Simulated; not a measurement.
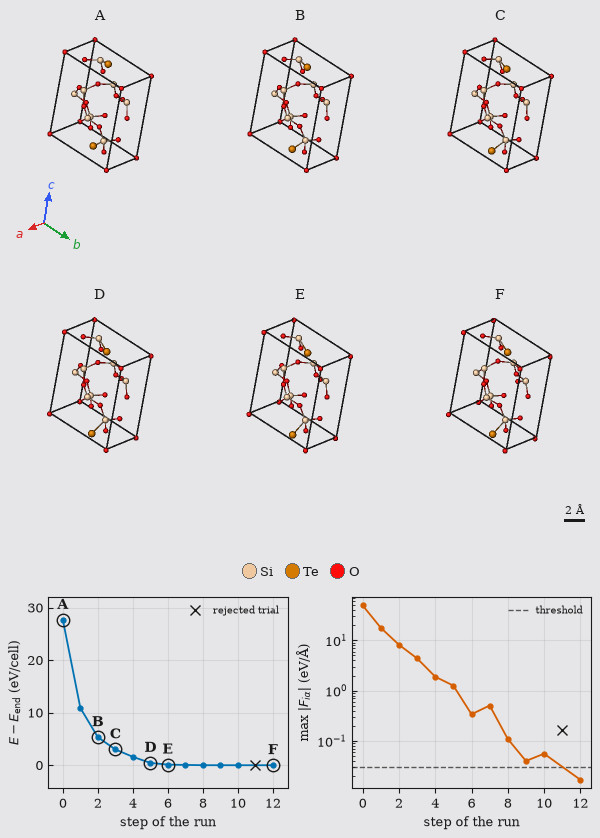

Frames of a relaxation of a defect cell of composition Si₈TeO₁₅, marked on the history of the run. The picture is a ball-and-stick view of the cell of the calculation, reduced to other axes (origin shifted), seen slightly off an axis. Lengths and directions refer to the drawn axes.

The calculation used DFT, PBE, plane-wave PAW, default files, scalar-relativistic. (plane-wave cutoff 420 eV; k-point mesh 3 × 3 × 3; occupations fermi dirac; smearing width 0.01 eV; no spin polarisation; atoms relaxed in a fixed cell; force threshold 0.03 eV/Å; at most 40 steps)

What happens along the run?

The Te atom moves most: 0.94 Å along [−1 0 −3]. Largest moves by element: Te 0.94 Å, O 0.66 Å, Si 0.45 Å. The cell stays as it was. Near-neighbour distances that change, for instance: O–Te 2.664 → 3.533 Å, Si–Te 1.613 → 2.426 Å, Si–Te 1.611 → 2.393 Å, Si–Si 3.082 → 3.850 Å. Among the angles between lasting bonds that change: Si–Te–Si 145.9° → 106.0°, Si–O–Si 145.9° → 122.4°, Si–O–Si 145.9° → 126.1°. After 11 accepted moves (12 points after the start) the energy has fallen by 27.666 eV per cell of the calculation. Largest force component: 49 eV/Å at the start, 0.017 eV/Å at the end. The line search rejected the trial step at point 11 of the run, counted from 0. Cost: 11 min on 1 thread of Arm Neoverse V1, on a shared host, peak memory 0.81 GiB. From step 0 to 2: the Te atom moves most (0.34 Å), energy −22.338 eV per cell of the calculation. From step 2 to 3: the Te atom moves most (0.19 Å), energy −2.322 eV per cell of the calculation. From step 3 to 5: the Te atom moves most (0.37 Å), energy −2.565 eV per cell of the calculation. From step 5 to 6: Te and O atoms move most (0.20 Å), energy −0.326 eV per cell of the calculation. From step 6 to 12: O atoms move most (0.37 Å), energy −0.115 eV per cell of the calculation.

```json
{"step": "0", "E − E(0), meV/atom": "0.00", "largest force component, eV/Å": "49.2437", "note": ""}
{"step": "1", "E − E(0), meV/atom": "-698.58", "largest force component, eV/Å": "17.7123", "note": ""}
{"step": "2", "E − E(0), meV/atom": "-930.76", "largest force component, eV/Å": "8.1661", "note": ""}
{"step": "3", "E − E(0), meV/atom": "-1027.50", "largest force component, eV/Å": "4.3827", "note": ""}
{"step": "4", "E − E(0), meV/atom": "-1086.26", "largest force component, eV/Å": "1.8950", "note": ""}
{"step": "5", "E − E(0), meV/atom": "-1134.40", "largest force component, eV/Å": "1.2591", "note": ""}
{"step": "6", "E − E(0), meV/atom": "-1147.97", "largest force component, eV/Å": "0.3405", "note": ""}
{"step": "7", "E − E(0), meV/atom": "-1150.25", "largest force component, eV/Å": "0.5075", "note": ""}
{"step": "8", "E − E(0), meV/atom": "-1152.48", "largest force component, eV/Å": "0.1099", "note": ""}
{"step": "9", "E − E(0), meV/atom": "-1152.67", "largest force component, eV/Å": "0.0402", "note": ""}
{"step": "10", "E − E(0), meV/atom": "-1152.72", "largest force component, eV/Å": "0.0561", "note": ""}
{"step": "11", "E − E(0), meV/atom": "-1152.29", "largest force component, eV/Å": "0.1671", "note": "rejected"}
{"step": "12", "E − E(0), meV/atom": "-1152.75", "largest force component, eV/Å": "0.0170", "note": ""}
```

Limits of the set-up: the periodic images lie only 7.1 Å apart, so the values are limited by the cell's size.
